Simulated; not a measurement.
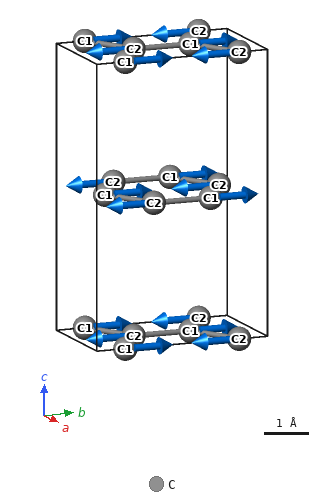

One vibrational mode of solid C at the zone centre. The blue arrows give the relative displacements of the atoms. Style: ball-and-stick. Shown: the conventional cell (4 times the calculation's cell), from a free direction. Lengths and directions refer to the drawn axes.

Level of theory: DFT PBE+D3(BJ), scalar-relativistic, plane waves, PAW.

Input
```yaml
crystal:
  lattice:
    - [0.0, 2.1341341533, 3.3964015074]
    - [1.2327708368, 0.0, 3.3964015074]
    - [1.2327708368, 2.1341341533, 0.0]
  atoms:
    - { symbol: C, position: [0.1666910991, 0.8333089009, 0.1666910991] }
    - { symbol: C, position: [0.8333089009, 0.1666910991, 0.8333089009] }
basis:
  ecutwfc: 420
kpoints:
  mp_grid: { grid: [18, 18, 18] }
hamiltonian:
  xc: pbe
  dispersion: d3bj
scf:
  occupations: { method: gaussian, width: 0.02 }
output:
  eigenvalues: true
phonons:
  method: dfpt
  eigenvectors: true
```

Command:
```bash
dft run input.yaml --threads 1 --pin off --max-ram 3072MiB --backend cpu --events-out ev --progress --plain --runs-dir out
```

Frequencies are those without the non-analytic (LO–TO) term.

What mode is this, and where does it lie in the spectrum?

Answer. This is the A_g mode at 1576 cm⁻¹, the highest optical level, Raman-active by symmetry. All motion is along b; atoms of one kind move against one another, with no net shift of their sublattice; it stretches short C–C bonds (1.42 Å).

A run of the PBE+D3(BJ) phonon calculation behind this took 44 s on one thread of Arm Neoverse V1, with a peak memory of 0.62 GiB. The host was shared, so the time is rough. The program was a development build.
